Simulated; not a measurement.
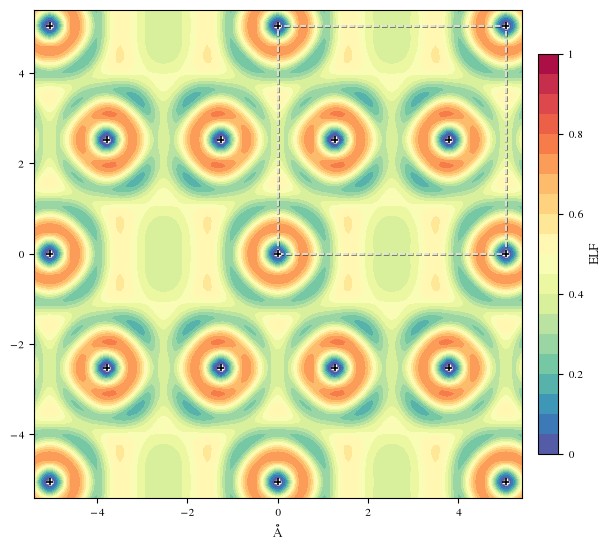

The ELF on a plane through atoms (crosses mark nuclei in the plane).

Computed with DFT r2SCAN, scalar-relativistic, plane waves, PAW.

Candidates:
A. ZrPbO₃, a = 4.16 Å, b = 4.16 Å, c = 4.16 Å, α = 90.00°, β = 90.00°, γ = 90.00°. Space group Pm-3m; a cell that goes back to a database of computed crystals (as listed there, or changed since), not necessarily the ambient phase.
B. AlGa₃N₄, a = 4.47 Å, b = 4.47 Å, c = 4.47 Å, α = 90.00°, β = 90.00°, γ = 90.00°. Space group P-43m; a cell that goes back to a database of computed crystals (as listed there, or changed since), not necessarily the ambient phase.
C. W, a = 5.05 Å, b = 5.05 Å, c = 5.05 Å, α = 90.00°, β = 90.00°, γ = 90.00°. Space group Pm-3n.

Question: Which system is this?

Answer: Candidate C: W on the (100) plane of the conventional cell, which holds W. W–W (2.53 Å): the ELF is about 0.40 at the midpoint. W–W (2.82 Å): the ELF is about 0.40 at the midpoint.

Timing: 3 timed runs behind this (r2SCAN cell relaxation; inputs of 5 to 8 atoms) took 28 s to 5.7 min of wall time each, on 1 to 2 threads of Arm Neoverse V2 or Intel Xeon at 2.5 GHz (Skylake/Cascade Lake). The hosts were shared, so the times are rough. The program was a development build.
